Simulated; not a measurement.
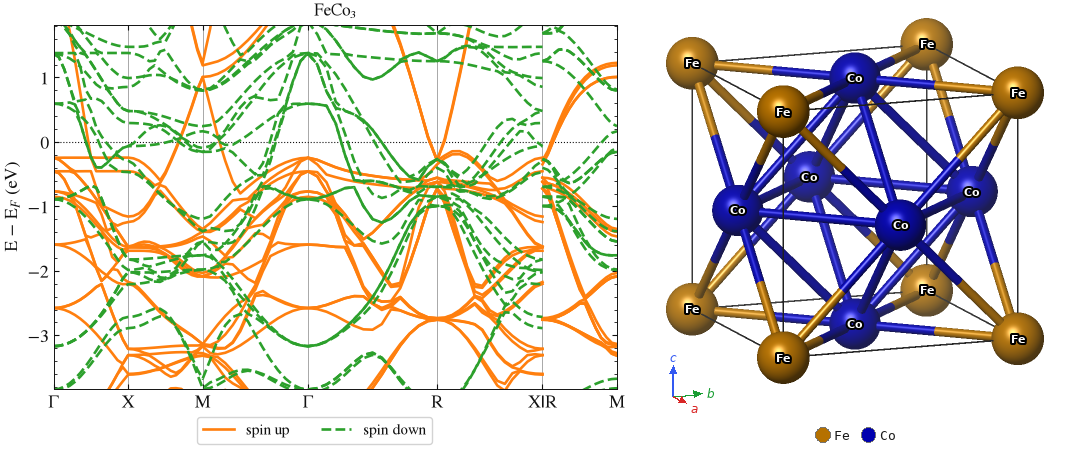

Band structure of FeCo$_{3}$, space group Pm-3m, 4 atoms in the cell, beside the structure. DFT PBE, scalar-relativistic, plane waves, PAW, spin-polarised, 12×12×12 k mesh, 420 eV cutoff, Gaussian smearing of 0.1 eV. Energies are counted from the Fermi level.

A metal: 4 spin-up and 6 spin-down bands cross the Fermi level along this path. Bands cross the Fermi level on every line of the path. At Γ the nearest levels lie 0.24 eV below and 0.59 eV above the Fermi level.

A run of the calculation behind this (2 SCF iterations) took 42 s (wall time) on one thread of Intel Xeon Platinum 8488C (Sapphire Rapids). Shared host; development build.
